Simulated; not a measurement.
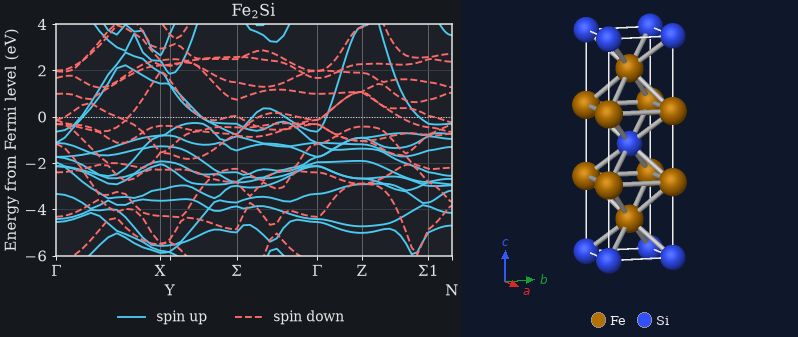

Band structure, beside the structure. Energies are counted from the Fermi level. The path runs straight from each named point to the next.

The material is Fe2Si, space group I4/mmm, 3 atoms in the primitive cell; a = 2.695 Å, c = 8.905 Å (tetragonal axes).

Level of theory: r2SCAN, all-electron LAPW, collinear spin, ferromagnetic start, no spin-orbit coupling, 14×14×14 k mesh, Fermi-Dirac smearing of 0.05 eV.

> Metal, semiconductor or insulator?

A metal: bands cross the Fermi level along this path.

The run ends ferromagnetic, with 3.56 μB a cell. The magnetic state is the one that this start led to; another may lie lower. The cell comes from a database of computed structures, and whether it is the stable form of this composition wasn't checked. Bands are joined in order of energy, so crossings between the computed points show as kinks or gaps. In reduced coordinates of the cell that was run, X is (−0.5, 0.5, 0), Y is (−0.5, 0.5, −0.046), Σ is (−0.273, 0.273, −0.273), Z is (0.5, 0.5, −0.5), Σ1 is (0.273, 0.727, −0.727) and N is (0, 0.5, −0.5).

Cost: the r2SCAN band structure behind this (3 atoms in its input) took 59 s of wall time on 4 threads of Arm Neoverse V2, with a peak memory of 1.5 GiB. The command was `dft run input.yaml --threads 4 --pin off --max-ram 12288MiB --backend cpu --events-out ev --progress --plain --runs-dir out`. The host was shared, and the program was a development build.
